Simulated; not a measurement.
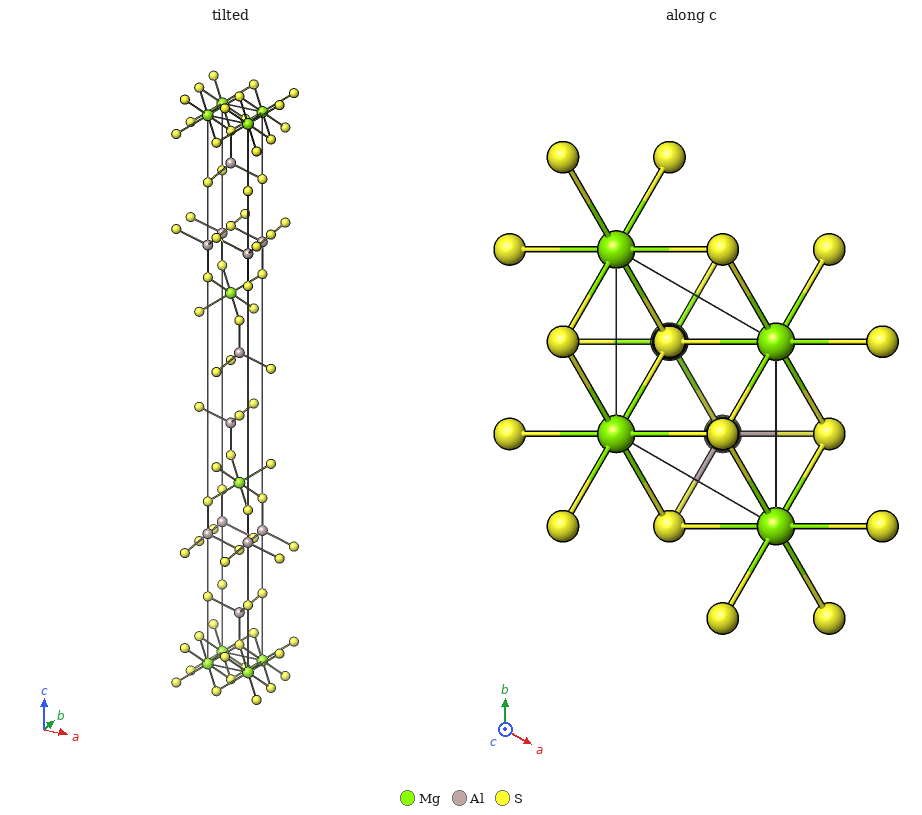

We look at a ball-and-stick model of the crystal slightly off an axis and along the c axis. The box is the conventional unit cell; atoms on or close to its faces, edges and corners are drawn wherever they repeat. A few atoms beyond the faces are included.

MgAl2S4, space group R-3m (No. 166), a = 3.685 Å, b = 3.685 Å, c = 36.638 Å, α = 90.00°, β = 90.00°, γ = 120.00°. The initial geometry was a structure listed in the Materials Project. Earlier steps of the study, as a rule a relaxation of our own, may have changed the cell and positions, so they can lie some per cent off the listed ones. A calculation with the program used it as input.

This one geometry was computed with an electronic-structure code (DFT, plane waves, PAW) at four levels of theory: PBE0, PBE, HSE06 and r2SCAN.

**Which level gives the highest pressure at this volume, and what does that say about its equilibrium volume?**

Highest: PBE (2.1 GPa), which points to the largest equilibrium volume. Lowest, with the smallest volume: PBE0 (0.5 GPa), HSE06 (0.6 GPa) and r2SCAN (0.6 GPa). Levels within 0.5 GPa of each other can't be told apart.

**How does the band gap change with the level of theory?**

PBE: a gap of 2.04 eV, indirect; r2SCAN: a gap of 2.49 eV, indirect; HSE06: a gap of 2.99 eV, indirect; PBE0: a gap of 3.71 eV, indirect.

**Collect the results in a table.**

| level | cutoff (eV) | k-mesh of the run's cell | gap (eV) | pressure (GPa) |
| --- | --- | --- | --- | --- |
| PBE0 | 420 | 4×4×4 | 3.71 | 0.5 |
| PBE | 420 | 8×8×8 | 2.04 | 2.1 |
| HSE06 | 420 | 4×4×4 | 2.99 | 0.6 |
| r2SCAN | 500 | 8×8×8 | 2.49 | 0.6 |

Gaps are taken on the k-mesh, the band path or extra points of each run.

Wall times with 7 atoms in the input: PBE band structure, 5.8 s; r2SCAN single point, 10 s; PBE0 single point, 1.7 min; HSE06 single point, 1.9 min. They ran on 4 threads of Arm Neoverse V1. Launch command: `dft run input.yaml --threads 4 --pin off --max-ram 5529MiB --backend cpu --events-out ev --progress --plain --runs-dir out`. Each time covers all that its run computed. The hosts were shared, and the program was a development build.
